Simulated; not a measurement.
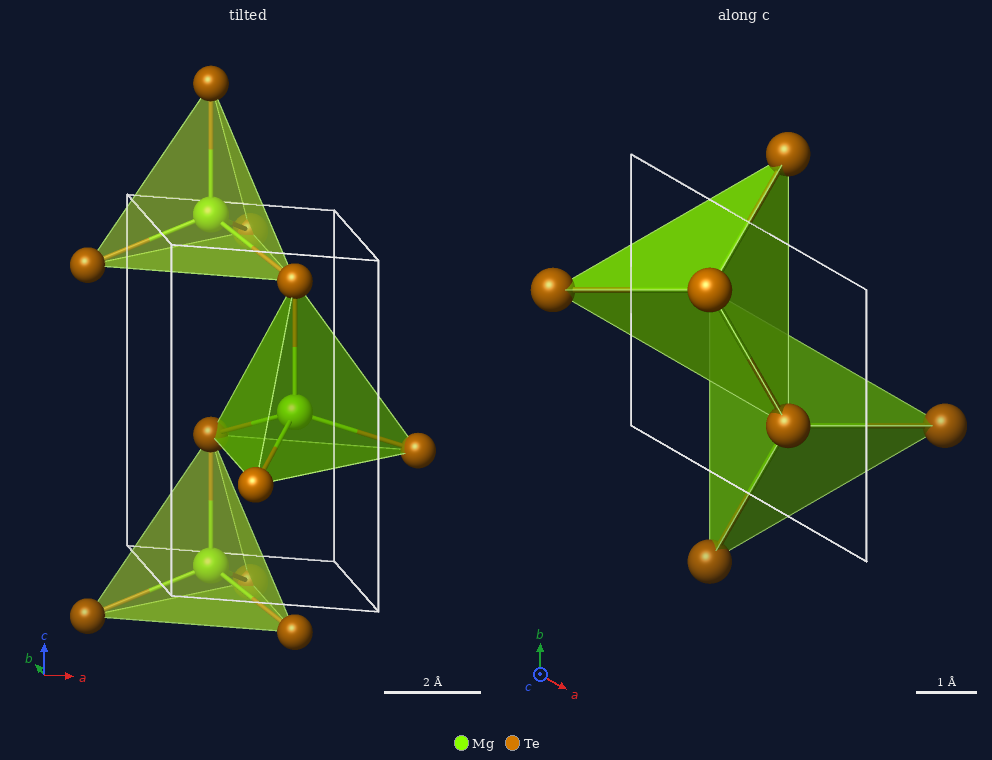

Structure drawing (polyhedral), viewed slightly off an axis and along the c axis. The wireframe shows the conventional unit cell. Some atoms of the next cells are drawn as well.

MgTe, wurtzite, space group P6_3mc (No. 186), a = 4.578 Å, b = 4.578 Å, c = 7.582 Å, α = 90.00°, β = 90.00°, γ = 120.00°. The initial geometry was a structure based on an entry of the Crystallography Open Database. The cell was then strained or its atoms displaced on purpose. It went into a calculation with the program.

This one geometry was computed with an electronic-structure code (DFT, plane waves, PAW) at three levels of theory: PBE, HSE06 and r2SCAN. It was relaxed with r2SCAN and then strained.

> How does the band gap change with the level of theory?

PBE: a gap of 2.34 eV, direct; r2SCAN: a gap of 3.03 eV, direct; HSE06: a gap of 3.19 eV, direct.

> Collect the results in a table.

| level | cutoff (eV) | k-mesh of the run's cell | gap (eV) | pressure (GPa) |
| --- | --- | --- | --- | --- |
| PBE | 420 | 6×6×4 | 2.34 | 0.1 |
| HSE06 | 420 | 6×6×2 | 3.19 | -0.7 |
| r2SCAN | 500 | 6×6×4 | 3.03 | -0.6 |

Gaps are taken on the k-mesh, the band path or extra points of each run.

Wall-clock times with 4 atoms in the input: PBE single point, 3.1 s; r2SCAN single point, 5.5 s; HSE06 single point, 67 s. They ran on 4 threads of Arm Neoverse V1. Launch command: `dft run input.yaml --threads 4 --pin off --max-ram 4608MiB --backend cpu --events-out ev --progress --plain --runs-dir out`. This isn't a like-for-like benchmark. The hosts were shared, and the program was a development build.
